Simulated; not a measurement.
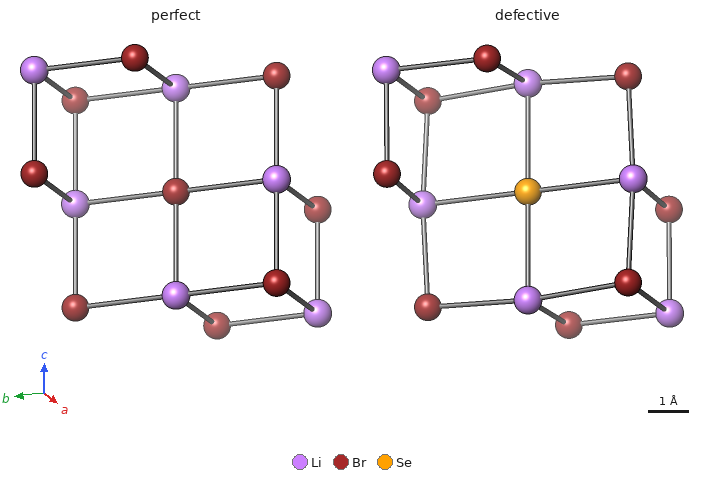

Left: perfect LiBr. Right: the same region with one point defect, after relaxing the atoms in a supercell of 32 sites. A ball-and-stick model of the atoms within 5.4 Å of one point, in a slice 4.2 Å thick across the line of sight, seen from a free direction.

Level of theory: DFT PBE, scalar-relativistic, plane waves, PAW. Settings: plane-wave cutoff 420 eV; k-point mesh 2 × 2 × 2; occupations gaussian; smearing width 0.01 eV; mesh shifted by (0.5, 0.5, 0.5); no spin polarisation. The cell is small and the k-mesh coarse, so the numbers are rough. A uniform background neutralises the charged cell. The axes drawn are those of the host's conventional cell.

**Which defect is it?**

A bromine atom is replaced by selenium.

The charge state of the cell is +1.

**What does the relaxation do around it?**

In the host the Br atom has 6 Li at 2.75 Å; the Se atom ends with 6 Li at 2.88 Å. Of the host's atoms, a lithium atom moves furthest from its site, by 0.13 Å.

Wall times with 32 atoms in the input, where recorded: PBE single point, 4.2 s; PBE relaxation, 13 s. They ran on 4 threads of Arm Neoverse V2. This isn't a like-for-like benchmark. The machines were shared with other jobs. The program was a development build.
